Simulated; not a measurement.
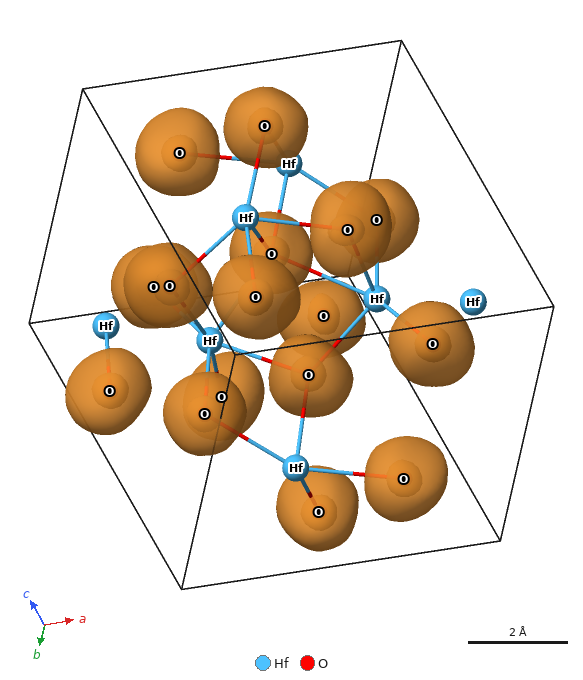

Figure 1: Hf₇O₁₆ (cell with a defect). Isosurface of the ELF at 0.7 (orange), seen at an oblique angle. Core shells and regions of very low density are left out. Sticks mark near contacts.

Spin-polarised.

All numbers below come from DFT PBE, scalar-relativistic, plane waves, PAW.

```xyz
23
Lattice="4.2678 0.0000 5.2716 -5.1609 5.2121 0.0053 -5.1609 -5.2121 0.0053" Properties=species:S:1:pos:R:3 pbc="T T T"
Hf   -4.3224   -2.7985    3.7663
Hf    2.9040   -0.2830    4.1283
Hf   -2.2275   -0.0057    4.2085
Hf   -1.7244    2.8385    1.5404
Hf   -1.7266   -2.3803    1.5248
Hf   -3.8123    0.2097    1.1064
Hf   -9.0476    0.2412    1.1188
O    -2.7421   -1.2430    0.0429
O    -3.6986   -1.3185    5.1677
O    -2.6395    1.2062    2.5952
O    -2.8031   -3.9082    2.7856
O    -2.2990    1.3897    0.0566
O    -7.4254    1.2874    0.2550
O    -3.1495    4.0587    2.4519
O    -3.3048   -1.2760    2.5881
O    -5.2045    1.6222    1.7086
O    -5.0966   -3.4424    1.7871
O    -5.5966   -0.8416    0.8718
O    -0.3839   -0.9732    0.8505
O    -0.9203    3.4826    3.4939
O    -1.2447   -1.6909    3.4671
O    -5.5323    0.6017    4.3677
O    -0.3786    0.8820    4.4504
```

**Where are the electrons localised?**

The ELF exceeds this value in 16 regions wrapped around O (the valence shell of each), counted in one cell of 23 atoms. Any copies at cell faces, edges or corners count once.

Values along some short contacts:
Hf–O (2.06 Å): the ELF peaks at about 0.80 in the valence shell of O, 0.6 Å from its nucleus, and drops to about 0.20 between the two atoms; no localised pair shows between them. Hf–O (2.10 Å): the ELF peaks at about 0.85 in the valence shell of O, 0.6 Å from its nucleus, and drops to about 0.20 between the two atoms; no shared electron pair shows on this line.

**Metal or insulator at this level of theory?**

It is gapless in this calculation (a metal or semimetal).

Run time: the PBE relaxation behind this (23 atoms in its input) took 4.6 min of wall time on 8 threads of Arm Neoverse N1, with a peak memory of 1.9 GiB. Command: `dft run input.yaml --threads 8 --pin off --max-ram 16384MiB --backend cpu --events-out ev --progress --plain --runs-dir out`. The host was shared, so the time is rough. The program was a development build.
